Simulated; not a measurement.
Ga₅SbN₆

```xyz
12
Lattice="-4.9529 -2.8596 0.0000 0.0000 5.7191 0.0000 0.0000 0.0000 -5.4601" Properties=species:S:1:pos:R:3 pbc="T T T"
Ga   -1.7318   -0.9999   -2.7461
Ga   -3.2211    1.8597   -2.7461
Ga    0.0000    1.9998   -2.7461
Ga   -3.3020    0.0000   -0.0141
Sb    0.0000    0.0000   -0.3432
Ga   -1.6510    2.8596   -0.0141
N    -1.8915   -1.0921   -0.7795
N    -3.0614    1.7675   -0.7795
N     0.0000    2.1841   -0.7795
N    -3.3020    0.0000   -3.4864
N     0.0000    0.0000   -2.5545
N    -1.6510    2.8596   -3.4864
```

Space group P31m; a cell that goes back to a database of computed crystals (as listed there, or changed since), not necessarily the ambient phase.

Level of theory: DFT PBE, scalar-relativistic, plane waves, PAW.

In a PAW calculation such maps are meaningful between the atoms, not at the nuclei.

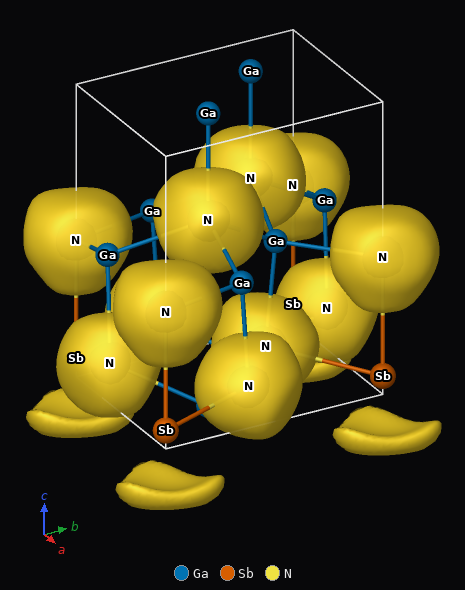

Figure 1. Isosurface of the ELF at 0.6 (yellow), seen slightly off an axis. Only the valence region is drawn (cores and ρ < 0.01 e/Å³ removed). Sticks mark near contacts.

**What do the ELF domains correspond to?**

The ELF exceeds this value in one lobe on Sb, pointing away from the bonds (lone pairs) and six regions wrapped around N (the valence shell of each), counted in one cell of 12 atoms. Regions shared between cells count once.


Ga–N (1.94 Å): the ELF peaks at about 0.85 in the valence shell of N, 0.7 Å from its nucleus, and is about 0.45 at the midpoint. Sb–N (2.21 Å): the ELF peaks at about 0.85 in the valence shell of N, 0.7 Å from its nucleus, and is about 0.45 at the midpoint.

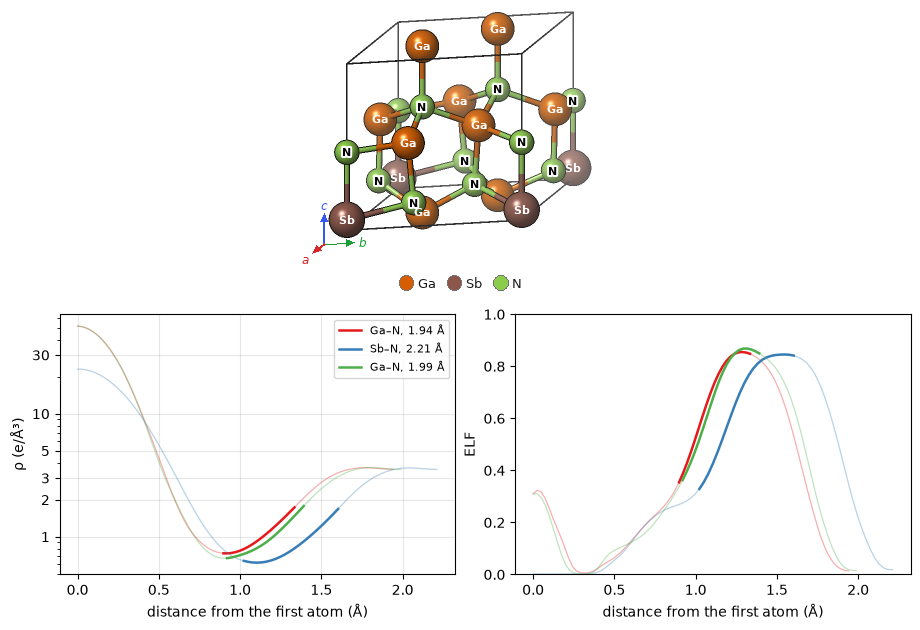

Figure 2. Valence pseudo-density and electron localisation function along straight lines between neighbouring atoms. Thin, pale parts lie inside the atomic spheres. The structure is drawn too.

**What can be read from the curves?**

Ga–N (1.94 Å): ρ is about 0.75 e/Å³ halfway; the ELF peaks at about 0.85 in the valence shell of N, 0.7 Å from its nucleus, and is about 0.45 at the midpoint.
Sb–N (2.21 Å): the density is about 0.62 e/Å³ at the midpoint; the ELF peaks at about 0.85 in the valence shell of N, 0.7 Å from its nucleus, and is about 0.45 at the midpoint.
Ga–N (1.99 Å): ρ at the midpoint is about 0.7 e/Å³; the ELF peaks at about 0.85 in the valence shell of N, 0.7 Å from its nucleus, and is about 0.45 at the midpoint.

**Metal or insulator at this level of theory?**

It is gapped, with a Kohn–Sham gap of 1.6 eV at the computed k-points, an upper bound to the gap of this method.

Time and hardware: the PBE cell relaxation behind this (12 atoms in its input) took 2.3 min of wall time on 2 threads of Intel Xeon 6975P-C (Granite Rapids), with a peak memory of 0.69 GiB. The command was `dft run input.yaml --threads 2 --pin off --max-ram 5120MiB --backend cpu --events-out ev --progress --plain --runs-dir out`. The host was shared with other jobs. The program was a development build.
